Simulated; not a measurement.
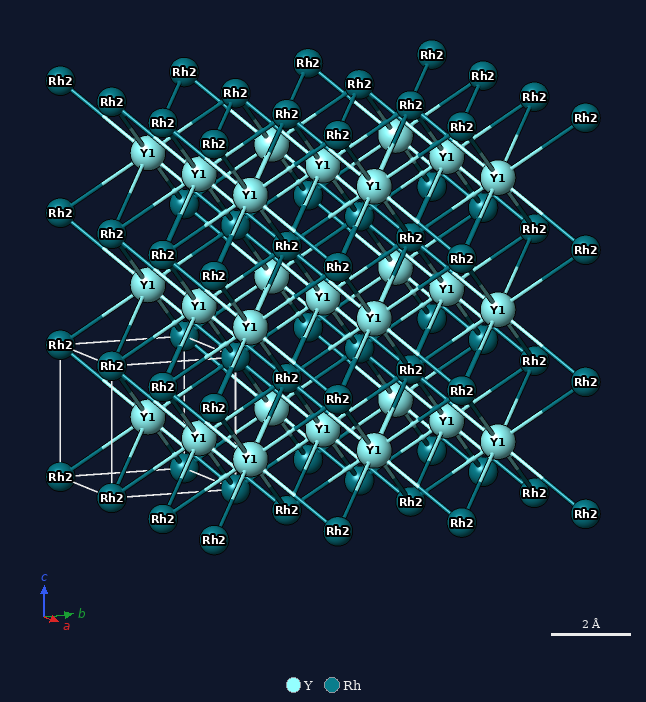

Fig. 1: The structure as given in the input (ball-and-stick view of the cell of the calculation, repeated 3 × 3 × 3, seen slightly off an axis; atoms are numbered from 1 in the order of the input). An atom can appear more than once, as a periodic image. Near neighbours in the periodic cell (some may lie outside the picture): Y has 8 Rh at 2.95 Å; Rh has 8 Y at 2.95 Å.

## What a change does: single-point calculation on YRh

System: YRh (2 atoms in the cell).
Method of the first run: DFT PBEsol, scalar-relativistic, plane waves, PAW, no spin polarisation.

The structure derives from an entry of the Crystallography Open Database. Text and figures count atoms from 1; the logs count them from 0 in places.

The input, the first run:
```yaml
crystal:
  lattice:
    - [3.407, 0.0, 0.0]
    - [0.0, 3.407, 0.0]
    - [0.0, 0.0, 3.407]
  atoms:
    - { symbol: "Y", position: [0.5, 0.5, 0.5] }
    - { symbol: Rh, position: [0.0, 0.0, 0.0] }
basis:
  ecutwfc: 420
kpoints:
  mp_grid: { grid: [16, 16, 16] }
hamiltonian:
  xc: pbesol
scf:
  occupations: { method: gaussian, width: 0.15 }
output:
  forces: true
  stress: true
  eigenvalues: true
```

Launched with:
```bash
dft run input.yaml --threads 1 --pin off --max-ram 2560MiB --backend cpu --events-out ev --progress --plain --runs-dir out
```

Hardware: 1 thread of Arm Neoverse V1, 24 GiB of memory available, shared host.

Output, shortened to warnings, some set-up lines, iterations and results (the first run):
```
Basis set: ecut = 420 eV, 751 PW (Γ), exchange–correlation on 48×48×48 points (8 copies of the dense FFT grid, shifted against one another)
Symmetry: 48 space group operations
k-points: 165 of 4096
Initial density: superposition of atomic densities (neutral atoms: chi_scale 0, normalization atom), corrected by the library's trained network
[...]
SCF iter   1: F=—  HF=-10135.434593 eV  |F-HF|=—  |Δ(HF+E_count)|=         —  Δρ=1.18e-2  dr2=7.94e-2  ethr=1.77e-3  ⟨swp⟩=4.1  Hψ=11962  notcnv=0
SCF iter   2: F=—  HF=-10135.429559 eV  |F-HF|=—  |Δ(HF+E_count)|=   5.03e-3  Δρ=6.85e-3  dr2=3.07e-2  ethr=2.84e-4  ⟨swp⟩=1.0  Hψ=4290  notcnv=0
SCF iter   3: F=—  HF=-10135.425830 eV  |F-HF|=—  |Δ(HF+E_count)|=   3.73e-3  Δρ=9.93e-4  dr2=3.77e-4  ethr=1.10e-4  ⟨swp⟩=1.7  Hψ=3103  notcnv=0
SCF iter   4: F=—  HF=-10135.425802 eV  |F-HF|=—  |Δ(HF+E_count)|=   2.85e-5  Δρ=2.12e-4  dr2=9.16e-6  ethr=1.35e-6  ⟨swp⟩=2.0  Hψ=3868  notcnv=0
SCF iter   5: F=—  HF=-10135.425813 eV  |F-HF|=—  |Δ(HF+E_count)|=   1.16e-5  Δρ=2.45e-5  dr2=1.08e-7  ethr=3.27e-8  ⟨swp⟩=3.0  Hψ=5502  notcnv=0
SCF iter   6: F=-10135.425813 eV  HF=-10135.425813 eV  |F-HF|=5.38e-10  |Δ(HF+E_count)|=   2.34e-8  Δρ=2.81e-6  dr2=1.60e-9  ethr=3.57e-10  ⟨swp⟩=4.8  Hψ=10640  notcnv=0
SCF 1 converged in 6 iterations: F = -10135.425813 eV  dr2 = 1.60e-9
SCF converged after 6 iterations
Free energy (F): -10135.425813 eV
Harris-Foulkes:  -10135.425813 eV  (|F-HF|=5.38e-10)
Internal energy: -10135.413420 eV  (E = F + TS)
E sigma→0 (E₀):  -10135.419616 eV
Entropy (-TS):   -0.012394 eV (-6.197 meV/atom)
Fermi energy:    15.475772 eV
--- Per-component energies (eV) ---
  E_band       = -242.347621
  E_kinetic    = 881.882259
  E_local      = -2559.938105  (includes V_loc(G=0)·N_el)
  E_nonlocal   = 410.969773
  E_hartree    = 915.598894
  E_xc         = -393.358856
  E_vxc        = -477.484121  (∫ρ·V_xc dr)
  E_paw        = -6298.860546  (= ΣΔE_a)
  E_vpaw       = -328.977038  (= ΣTr[D̂ρ^β])
  E_aug_tail   = 0.000847  (compensation charges beyond the density's cutoff)
  E_ewald      = -3092.132659
  E_core_change = 0.424972  (= ΣΔE_core)
  E_smearing   = -0.012394  (= −TS)
  E_closure    = 0.000000  (closes the sum)
  Σ components = -10135.425813   (vs F -10135.425813, Δ=0.00e0)
--- Forces (eV/Å), atoms counted from 1 ---
  atom   1  Y      0.00000000    -0.00000000    -0.00000000
  atom   2  Rh    -0.00000000     0.00000000    -0.00000000
  max |Σ_I F_I| component: 2.89e-30 eV/Å
--- Stress (GPa, compression-positive) ---
       -2.435330      -0.000000       0.000000
       -0.000000      -2.435330       0.000000
        0.000000       0.000000      -2.435330
  P = ⅓ Tr σ = -2.4353 GPa (-24.353 kbar)
```

The input of the second run differs as follows (lines with − go, lines with + come):
```diff
-  mp_grid: { grid: [16, 16, 16] }
+  mp_grid: { grid: [14, 14, 14] }
```

How does the second run compare with the first run?

The free energy of the second run is 1.3 meV per atom higher, which measures how much it depends on this numerical setting. The number of SCF iterations is the same. The irreducible k-points go from 165 to 120.

Output, shortened to warnings, some set-up lines, iterations and results (the second run):
```
Basis set: ecut = 420 eV, 751 PW (Γ), exchange–correlation on 48×48×48 points (8 copies of the dense FFT grid, shifted against one another)
Symmetry: 48 space group operations
k-points: 120 of 2744
Initial density: superposition of atomic densities (neutral atoms: chi_scale 0, normalization atom), corrected by the library's trained network
[...]
SCF iter   1: F=—  HF=-10135.432434 eV  |F-HF|=—  |Δ(HF+E_count)|=         —  Δρ=1.22e-2  dr2=8.46e-2  ethr=1.77e-3  ⟨swp⟩=4.1  Hψ=8713  notcnv=0
SCF iter   2: F=—  HF=-10135.427111 eV  |F-HF|=—  |Δ(HF+E_count)|=   5.32e-3  Δρ=7.08e-3  dr2=3.30e-2  ethr=3.02e-4  ⟨swp⟩=1.0  Hψ=3120  notcnv=0
SCF iter   3: F=—  HF=-10135.423144 eV  |F-HF|=—  |Δ(HF+E_count)|=   3.97e-3  Δρ=1.03e-3  dr2=3.75e-4  ethr=1.18e-4  ⟨swp⟩=1.7  Hψ=2257  notcnv=0
SCF iter   4: F=—  HF=-10135.423117 eV  |F-HF|=—  |Δ(HF+E_count)|=   2.73e-5  Δρ=2.29e-4  dr2=1.07e-5  ethr=1.34e-6  ⟨swp⟩=2.0  Hψ=2841  notcnv=0
SCF iter   5: F=—  HF=-10135.423127 eV  |F-HF|=—  |Δ(HF+E_count)|=   9.89e-6  Δρ=2.55e-5  dr2=1.12e-7  ethr=3.81e-8  ⟨swp⟩=2.8  Hψ=3865  notcnv=0
SCF iter   6: F=-10135.423127 eV  HF=-10135.423127 eV  |F-HF|=7.73e-10  |Δ(HF+E_count)|=   2.69e-8  Δρ=3.15e-6  dr2=2.04e-9  ethr=3.57e-10  ⟨swp⟩=4.9  Hψ=7840  notcnv=0
SCF 1 converged in 6 iterations: F = -10135.423127 eV  dr2 = 2.04e-9
SCF converged after 6 iterations
Free energy (F): -10135.423127 eV
Harris-Foulkes:  -10135.423127 eV  (|F-HF|=7.73e-10)
Internal energy: -10135.408604 eV  (E = F + TS)
E sigma→0 (E₀):  -10135.415866 eV
Entropy (-TS):   -0.014522 eV (-7.261 meV/atom)
Fermi energy:    15.470860 eV
--- Per-component energies (eV) ---
  E_band       = -242.374444
  E_kinetic    = 881.884682
  E_local      = -2559.894341  (includes V_loc(G=0)·N_el)
  E_nonlocal   = 410.958541
  E_hartree    = 915.563506
  E_xc         = -393.357487
  E_vxc        = -477.482365  (∫ρ·V_xc dr)
  E_paw        = -6298.856666  (= ΣΔE_a)
  E_vpaw       = -328.969970  (= ΣTr[D̂ρ^β])
  E_aug_tail   = 0.000847  (compensation charges beyond the density's cutoff)
  E_ewald      = -3092.132659
  E_core_change = 0.424972  (= ΣΔE_core)
  E_smearing   = -0.014522  (= −TS)
  E_closure    = -0.000000  (closes the sum)
  Σ components = -10135.423127   (vs F -10135.423127, Δ=0.00e0)
--- Forces (eV/Å), atoms counted from 1 ---
  atom   1  Y      0.00000000    -0.00000000     0.00000000
  atom   2  Rh    -0.00000000    -0.00000000     0.00000000
  max |Σ_I F_I| component: 7.23e-30 eV/Å
--- Stress (GPa, compression-positive) ---
       -2.439999      -0.000000       0.000000
       -0.000000      -2.439999       0.000000
        0.000000       0.000000      -2.439999
  P = ⅓ Tr σ = -2.4400 GPa (-24.400 kbar)
```

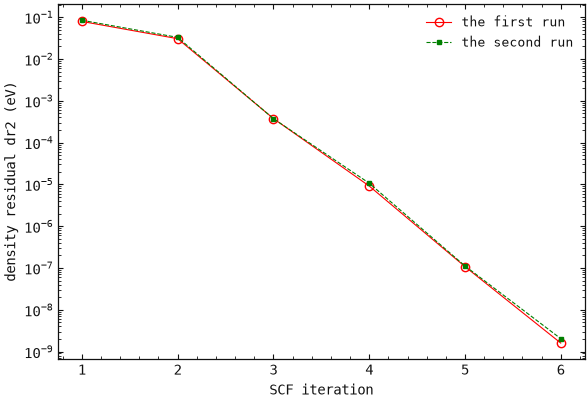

Fig. 2: Convergence of the two runs: density residual dr2 against the SCF iteration. The first run takes 6 iterations in all, and the second run takes 6.

The two runs side by side:

```tsv
quantity	the first run	the second run
outcome	converged	converged
free energy per atom (eV)	−5067.7129	−5067.7116
energy per atom, smearing taken to zero (eV)	−5067.7098	−5067.7079
gap on the mesh (eV)	0.00	0.00
pressure (GPa)	−2.44	−2.44
largest force (eV/Å)	0.000	0.000
SCF iterations	6	6
irreducible k-points	165	120
plane waves at Γ	751	751
wall time (shared host)	5.6 s	4.2 s
```
